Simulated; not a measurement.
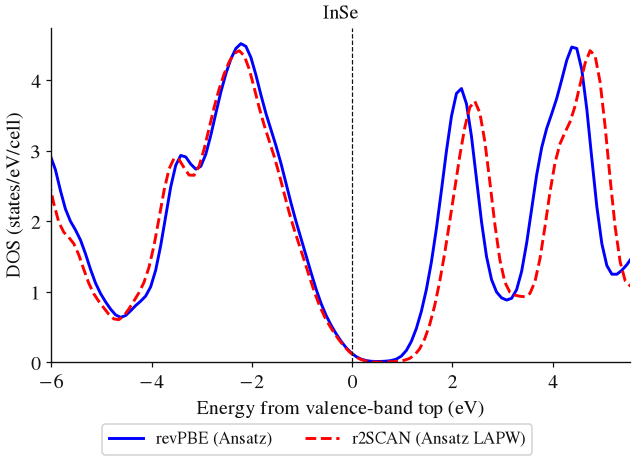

Total densities of states of InSe, space group R3m (No. 160), 4 atoms in the primitive cell (a = 4.000 Å, c = 25.320 Å (hexagonal axes)), by two methods on the same cell. The DOS curves are built from the levels of the k mesh with Gaussians 0.55 eV wide, which also blur the band edges; ripples of that width can come from the mesh. Each is counted from its own valence-band top.

How do the methods compare?

Answer. revPBE gives a gap of 0.54 eV and r2SCAN (LAPW) gives a gap of 0.88 eV.

Settings. revPBE: built-in PAW, no spin polarisation, no spin-orbit coupling, 8×8×8 k mesh, 420 eV cutoff, Fermi-Dirac smearing of 0.05 eV. r2SCAN (LAPW): all-electron LAPW, no spin polarisation, no spin-orbit coupling, 8×8×8 k mesh, Fermi-Dirac smearing of 0.05 eV.

Gaps are the smallest over all k points computed. The two runs differ in basis as well. The cell is at 4 GPa in revPBE and 1 GPa in r2SCAN (LAPW). Spin-orbit coupling is left out, which matters for In and Se. LDA, GGA and most meta-GGA functionals understate gaps. revPBE: the PAW data sets were made with another functional.

Wall-clock times with 4 atoms in the input: revPBE band structure, 12 s on 2 threads of Intel Xeon Platinum 8581C (Emerald Rapids); r2SCAN band structure, 95 s on 2 threads of Arm Neoverse V2. This isn't a like-for-like benchmark. The hosts were shared, so the times are rough. The program was a development build.
